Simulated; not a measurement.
Phonon calculation of SiC2N4 (part 2 of 2)

Continued. System: SiC2N4 (Pn-3m, 14 atoms in the cell). Method: DFT LDA, scalar-relativistic, plane waves, PAW, no spin polarisation; cutoff 420 eV, 4×4×4 k-mesh, fixed occupations. The structure derives from an entry of the Crystallography Open Database. It belongs to a series of runs on one base structure; here: phonon dispersion, density of states and thermodynamics.

Geometry of the input (Å; fractional positions):
```
6.6305  0.0000  0.0000
0.0000  6.6305  0.0000
0.0000  0.0000  6.6305
Si 0.0000  0.0000  0.0000
Si 0.5000  0.5000  0.5000
C  0.7500  0.7500  0.7500
C  0.7500  0.2500  0.2500
C  0.2500  0.2500  0.7500
C  0.2500  0.7500  0.2500
N  0.8546  0.8546  0.8546
N  0.6454  0.3546  0.3546
N  0.1454  0.1454  0.8546
N  0.3546  0.6454  0.3546
N  0.8546  0.1454  0.1454
N  0.6454  0.6454  0.6454
N  0.1454  0.8546  0.1454
N  0.3546  0.3546  0.6454
```

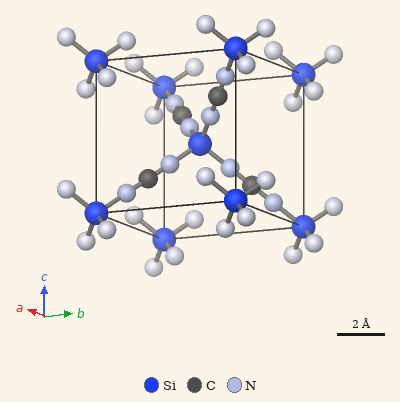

Figure 1. The structure (ball-and-stick view of the cell of the calculation, seen at an oblique angle; neighbours outside the cell are drawn fainter). An atom can appear more than once, as a periodic image.

**Log, continued**
```
  k-point 23: bands = ["-19.0744", "-18.6696", "-18.6696", "-18.6696", "-17.7205", "-16.9342", "-16.9342", "-16.9342", "-12.6181", "-11.5412", "-9.1405", "-9.1405", "-9.1405", "-8.3661", "-8.3661", "-8.3661", "-5.7573", "-5.7573", "-5.7568", "-5.7568", "-5.7568", "-5.2311", "-5.2311", "-5.2311", "-2.6362", "-2.6362", "-2.6362", "-2.5485", "-2.5485", "-0.9821", "-0.9821", "-0.9821", "3.3049", "3.3049", "3.3049", "4.4482", "4.4482", "5.5882", "5.5882", "5.5882", "6.2520", "6.2520", "6.2520", "6.5682", "6.5682", "6.5682"]
--- Phonons (Γ-DFPT): 3 representative perturbations + reference, on 24 of 64 k-points (Σ response iterations 11) ---
  k mesh reduced under 2 symmetry operations, with k and −k counted as one. Each operation leaves every solved perturbation unchanged. A smaller set is not considered because the run solves the response to a homogeneous field
  ASR residual: 1.067e-4 → 0.000e0 eV/Å²; symmetrization residual: 1.560e-6 eV/Å²
  ASR residual per site (eV/Å²): 6.64e-5 6.64e-5 2.24e-5 2.24e-5 2.24e-5 2.24e-5 1.07e-4 1.07e-4 1.07e-4 1.07e-4 1.07e-4 1.07e-4 1.07e-4 1.07e-4
  Γ frequencies (cm⁻¹): -22.59 -22.59 -22.59 0.00 0.00 0.00 35.39 35.39 35.39 217.69 217.69 233.24 233.24 233.24 249.30 249.30 302.45 302.45 302.45 544.79 544.79 544.79 545.80 545.80 545.80 553.97 553.97 598.49 598.49 598.49 697.49 789.83 789.83 789.83 1630.61 1636.12 1636.12 1636.12 2274.32 2274.32 2274.32 2449.35
  ε∞ (high-frequency dielectric tensor):
        2.625304    -0.000000     0.000000
        0.000000     2.625304     0.000000
        0.000000     0.000000     2.625304
  softest optical mode at Γ: -22.59 cm⁻¹; the repairs (sum rule, projections) moved no ω² at Γ by more than (1.99 cm⁻¹)²
  Born effective charges Z* (e; rows j = field, columns β = displacement):
    site 0:
         5.25102    0.00000    0.00000
         0.00000    5.25102   -0.00000
        -0.00000   -0.00000    5.25102
    site 1:
         5.25102    0.00000    0.00000
         0.00000    5.25102   -0.00000
        -0.00000   -0.00000    5.25102
    site 2:
         2.12338    1.99311    1.99311
         1.99311    2.12338    1.99311
         1.99311    1.99311    2.12338
    site 3:
         2.12338   -1.99311   -1.99311
        -1.99311    2.12338    1.99311
        -1.99311    1.99311    2.12338
    site 4:
         2.12338    1.99311   -1.99311
         1.99311    2.12338   -1.99311
        -1.99311   -1.99311    2.12338
    site 5:
         2.12338   -1.99311    1.99311
        -1.99311    2.12338   -1.99311
         1.99311   -1.99311    2.12338
    site 6:
        -2.37445   -1.57182   -1.57182
        -1.57182   -2.37445   -1.57182
        -1.57182   -1.57182   -2.37445
    site 7:
        -2.37445    1.57182    1.57182
         1.57182   -2.37445   -1.57182
         1.57182   -1.57182   -2.37445
    site 8:
        -2.37445   -1.57182    1.57182
        -1.57182   -2.37445    1.57182
         1.57182    1.57182   -2.37445
    site 9:
        -2.37445    1.57182   -1.57182
         1.57182   -2.37445    1.57182
        -1.57182    1.57182   -2.37445
    site 10:
        -2.37445    1.57182    1.57182
         1.57182   -2.37445   -1.57182
         1.57182   -1.57182   -2.37445
    site 11:
        -2.37445   -1.57182   -1.57182
        -1.57182   -2.37445   -1.57182
        -1.57182   -1.57182   -2.37445
    site 12:
        -2.37445    1.57182   -1.57182
         1.57182   -2.37445    1.57182
        -1.57182    1.57182   -2.37445
    site 13:
        -2.37445   -1.57182    1.57182
        -1.57182   -2.37445    1.57182
         1.57182    1.57182   -2.37445
  Z* charge neutrality: 8.831e-5 e pre-enforcement
  k-mesh period / interband length: 26.5 Å / 1.23 Å = 21.56 at k = (-0.5000, -0.5000, -0.5000), direct gap 4.287 eV — 14 or more, which is no proof of convergence
  optical modes at Γ without the LO–TO term, one row a degenerate level:
      ω (cm⁻¹)  modes    IR ((D/Å)²/amu)
        -22.59      3             0.0000
         35.39      3             0.0000
        217.69      2             0.0000
        233.24      3             0.0000
        249.30      2             0.0000
        302.45      3            33.3928
        544.79      3             9.4204
        545.80      3             0.0000
        553.97      2             0.0000
        598.49      3             0.0000
        697.49      1             0.0000
        789.83      3           188.1762
       1630.61      1             0.0000
       1636.12      3             0.0000
       2274.32      3           610.1660
       2449.35      1             0.0000
  optical modes at Γ + LO–TO along q̂ = [1.0000, 0.0000, 0.0000]:
      ω (cm⁻¹)  modes    IR ((D/Å)²/amu)
        -22.59      3             0.0000
         35.39      3             0.0000
        217.69      2             0.0000
        233.24      3             0.0000
        249.30      2             0.0000
        302.45      2            22.2619
        334.88      1             4.8766
        544.79      2             6.2803
        545.80      3             0.0000
        550.07      1             1.3581
        553.97      2             0.0000
        598.49      3             0.0000
        697.49      1             0.0000
        789.83      2           125.4508
        887.52      1            54.0299
       1630.61      1             0.0000
       1636.12      3             0.0000
       2274.32      2           406.7774
       2400.76      1           220.1206
       2449.35      1             0.0000
  optical modes at Γ + LO–TO along q̂ = [0.0000, 1.0000, 0.0000]:
      ω (cm⁻¹)  modes    IR ((D/Å)²/amu)
        -22.59      3             0.0000
         35.39      3             0.0000
        217.69      2             0.0000
        233.24      3             0.0000
        249.30      2             0.0000
        302.45      2            22.2619
        334.88      1             4.8766
        544.79      2             6.2803
        545.80      3             0.0000
        550.07      1             1.3581
        553.97      2             0.0000
        598.49      3             0.0000
        697.49      1             0.0000
        789.83      2           125.4508
        887.52      1            54.0299
       1630.61      1             0.0000
       1636.12      3             0.0000
       2274.32      2           406.7774
       2400.76      1           220.1206
       2449.35      1             0.0000
  optical modes at Γ + LO–TO along q̂ = [0.0000, 0.0000, 1.0000]:
      ω (cm⁻¹)  modes    IR ((D/Å)²/amu)
        -22.59      3             0.0000
         35.39      3             0.0000
        217.69      2             0.0000
        233.24      3             0.0000
        249.30      2             0.0000
        302.45      2            22.2619
        334.88      1             4.8766
        544.79      2             6.2803
        545.80      3             0.0000
        550.07      1             1.3581
        553.97      2             0.0000
        598.49      3             0.0000
        697.49      1             0.0000
        789.83      2           125.4508
        887.52      1            54.0299
       1630.61      1             0.0000
       1636.12      3             0.0000
       2274.32      2           406.7774
       2400.76      1           220.1206
       2449.35      1             0.0000
--- Phonons (arbitrary-q DFPT): 4 irreducible q on the 2×2×2 mesh ---
  q = [0.0000, 0.0000, 0.0000] (star 1, of the zone-centre solve; hermiticity 4.21e-8, symmetrization 1.53e-8): -22.59 -22.59 -22.59 -0.00 -0.00 0.00 35.39 35.39 35.39 217.69 217.69 233.24 233.24 233.24 249.30 249.30 302.45 302.45 302.45 544.79 544.79 544.79 545.80 545.80 545.80 553.97 553.97 598.49 598.49 598.49 697.49 789.83 789.83 789.83 1630.61 1636.12 1636.12 1636.12 2274.32 2274.32 2274.32 2449.35
  q = [0.0000, 0.0000, -0.5000] (star 3, 6 solved perturbations in 165 linear systems a pass and spin channel, the states on 36 of 64 k-point pairs; hermiticity 3.76e-8, symmetrization 1.16e-14): -19.15 -19.15 10.63 10.63 12.66 12.66 29.51 29.51 184.62 184.62 215.55 215.55 234.13 234.13 235.72 235.72 315.89 315.89 427.27 427.27 544.92 544.92 545.99 545.99 549.79 549.79 552.74 552.74 593.00 593.00 790.52 790.52 826.69 826.69 1632.97 1632.97 1635.83 1635.83 2275.85 2275.85 2425.43 2425.43
  q = [0.0000, -0.5000, -0.5000] (star 3, 6 solved perturbations in 165 linear systems a pass and spin channel, the states on 36 of 64 k-point pairs; hermiticity 3.51e-8, symmetrization 6.71e-15): -18.20 -18.20 9.26 9.26 20.88 20.88 28.61 28.61 183.72 183.72 217.37 217.37 234.44 234.44 235.82 235.82 311.95 311.95 413.44 413.44 544.13 544.13 545.98 545.98 549.55 549.55 552.56 552.56 611.32 611.32 790.15 790.15 809.32 809.32 1630.50 1630.50 1638.57 1638.57 2273.89 2273.89 2418.09 2418.09
  q = [-0.5000, -0.5000, -0.5000] (star 1, 3 solved perturbations in 66 linear systems a pass and spin channel, the states on 24 of 64 k-point pairs; hermiticity 3.39e-8, symmetrization 9.94e-15): -20.94 -20.94 -20.94 -19.60 -19.60 -19.60 40.30 40.30 40.30 218.42 218.42 229.85 229.85 229.85 249.62 249.62 305.38 305.38 305.38 543.75 543.75 543.75 544.47 544.47 555.08 555.08 555.08 602.54 602.54 602.54 697.58 790.24 790.24 790.24 1630.59 1637.94 1637.94 1637.94 2276.20 2276.20 2276.20 2466.18
  sum rule: each row above includes the acoustic sum rule's correction from the zone centre's row sums; it moved no ω² by more than (1.58 cm⁻¹)²
  mesh force constants: q→R imaginary residual 1.28e-17; ASR residual 1.067e-4 → 0.000e0 eV/Å²; symmetrization residual 1.279e-13 eV/Å²
  interpolated dispersion: 51 rows × 42 modes
  density of states and harmonic sums: on the 10×10×10 q-mesh, interpolated from the force constants of a 2×2×2 supercell (with the dipole–dipole term)
  largest difference from the sums on the solved wave vectors: F 5.53e-2 eV, S 1.01e-4 and C_V 3.71e-5 eV/K
  zero-point energy: 1.739870 eV/cell   skipped modes (ω ≤ 0): 162, of them read as no rigid motion or as one in doubt: 159 (2.559e0 modes/cell left out, lowest -22.59 cm⁻¹)   left out of the sums: 6.10e-2 of the cell's modes: C_V's classical limit lies that fraction below 3 k_B per atom; for a crystal, a wire or a layer, F and S can be off by more, and a phonons.interpolated_qmesh denser along its periods is the remedy for the sampling
```

**File phthermo.tsv**
```
# format = dft-phthermo/1
# interpolated_qmesh = 10 10 10
# force_constants_supercell = 2 2 2
# non_analytic_term = included (the dipole-dipole term of the run's Born effective charges and high-frequency dielectric tensor (where they are solved with the displacements' responses and are means over more operations than the force constants, of those that the k mesh gives, averaged as the force constants are; where they are of points inside a basis, what they differ from the k mesh's own by stays in what lies between the sampled wave vectors) is in the interpolated dynamical matrix, and no dipole-quadrupole or higher term is, so what lies between sampled wave vectors stays as converged as the mesh, the term itself as its tensors are in theirs, and near GAMMA the transverse optical and acoustic branches of a crystal with a site that is no centre of inversion can stay off; a row of a path at GAMMA holds the limit along its piece of the path (the whole path, where it does not jump; a piece that never leaves GAMMA stands at zero macroscopic field), a row of a mesh at GAMMA stands at zero macroscopic field with that point's weight, and on a cell with vacuum the term is the periodic stack's, or with phonons.isolated the sheet's or wire's own, and can move a branch further from a solve)
# zero_point_energy_ev = 1.7398700824e0
# n_skipped_modes = 162
# share_of_modes_left_out = 6.1000000000e-2
# vibrations_at_or_below_zero_n_entries = 159
# vibrations_at_or_below_zero_modes_per_cell = 2.5590000000e0
# vibrations_at_or_below_zero_lowest_omega_inv_cm = -22.589
# rigid_motions_known_by = declared
# t_k	f_vib_ev	s_ev_per_k	c_v_ev_per_k
0.0000	1.7398700824e0	0.0000000000e0	0.0000000000e0
100.0000	1.6810557849e0	1.0862963042e-3	8.6549976155e-4
200.0000	1.5309560268e0	1.8991866636e-3	1.5275914372e-3
300.0000	1.3045813799e0	2.6107429474e-3	1.9770764249e-3
400.0000	1.0121968073e0	3.2213437297e-3	2.2620078184e-3
500.0000	6.6308855243e-1	3.7486276009e-3	2.4612943038e-3
600.0000	2.6461638697e-1	4.2113830361e-3	2.6134853585e-3
700.0000	-1.7751150657e-1	4.6237036160e-3	2.7348799079e-3
800.0000	-6.5877832827e-1	4.9955525314e-3	2.8334308041e-3
900.0000	-1.1755137538e0	5.3340941987e-3	2.9140566417e-3
1000.0000	-1.7246661171e0	5.6446644028e-3	2.9803553989e-3
```

**Results in brief**

```json
{"quantity": "outcome", "value": "converged"}
{"quantity": "space group (tolerance 0.01 Å)", "value": "Pn-3m (224)"}
{"quantity": "electrons treated", "value": "64"}
{"quantity": "free energy", "value": "−5182.2512 eV"}
{"quantity": "Fermi energy", "value": "−0.959 eV"}
{"quantity": "gap on the k-point mesh", "value": "4.22 eV"}
{"quantity": "ε∞ (xx, yy, zz)", "value": "2.63, 2.63, 2.63"}
{"quantity": "Born charges (mean of the diagonal)", "value": "Si1, Si2 (5.25 e); all 8 N atoms (−2.37 e); all 4 C atoms (2.12 e)"}
{"quantity": "hardware", "value": "4 threads of Intel Xeon @ 2.50GHz (Skylake/Cascade Lake), 189 GiB of memory available, shared host"}
{"quantity": "wall time", "value": "11 min (CPU time 31 min)"}
{"quantity": "peak memory", "value": "1.7 GiB"}
```
